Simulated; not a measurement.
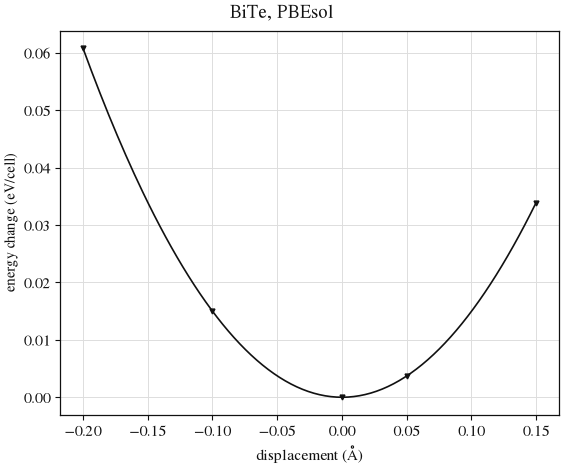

The plot gives the computed energy change against displacement for BiTe, space group Fm-3m (No. 225).

Structure:
```xyz
2
Lattice="0.0000 3.1972 3.1972 3.1972 0.0000 3.1972 3.1972 3.1972 0.0000" Properties=species:S:1:pos:R:3 pbc="T T T"
Bi    0.0000    0.0000    0.0000
Te    3.1972    3.1972    3.1972
```

Calculation: all atoms of one element of a crystal moved along a line, all else fixed, by plane-wave density functional theory with PAW datasets, free energies less that of the undisturbed cell, pressure positive in compression; scalar-relativistic. Level: PBEsol, no spin polarisation.

- wave cutoff: 420 eV
- k mesh: 16×16×16
- occupations: Gaussian
- smearing width: 0.15 eV
- k shift: (0, 0, 0) (mesh steps)
- start: relaxed
- moved element: Te
- direction: (0, 0, −1) (Cartesian unit vector)

From this curve and the settings, what does the calculation give for the force along the direction (sum over moved atoms) and pressure at the same points?

The force along the direction (sum over moved atoms) falls from 0.62 eV/Å at displacement −0.20 Å to −0.46 eV/Å at 0.15 Å, and changes sign near 0.00 Å. The pressure goes from 0.830 GPa at displacement −0.20 Å to 0.486 GPa at 0.15 Å, not monotonically, with a low of 0.052 GPa at 0.00 Å.

```json
{"displacement (Å)": "-0.20", "force along the direction (sum over moved atoms) (eV/Å)": "0.62", "pressure (GPa)": "0.830"}
{"displacement (Å)": "-0.10", "force along the direction (sum over moved atoms) (eV/Å)": "0.30", "pressure (GPa)": "0.244"}
{"displacement (Å)": "0.00", "force along the direction (sum over moved atoms) (eV/Å)": "0.00", "pressure (GPa)": "0.052"}
{"displacement (Å)": "0.05", "force along the direction (sum over moved atoms) (eV/Å)": "-0.15", "pressure (GPa)": "0.100"}
{"displacement (Å)": "0.15", "force along the direction (sum over moved atoms) (eV/Å)": "-0.46", "pressure (GPa)": "0.486"}
```

Run times: 5 of the runs behind this (PBEsol single point; inputs of 2 atoms) took 4.4 to 66 s of wall time each (median 45 s), on 1 to 2 threads of Arm Neoverse V1 or Intel Xeon 6975P-C (Granite Rapids). Launch command of the longest: `dft run input.yaml --threads 1 --pin off --max-ram 2560MiB --backend cpu --events-out ev --progress --plain --runs-dir out`. The hosts were shared, so the times are rough. The program was a development build.
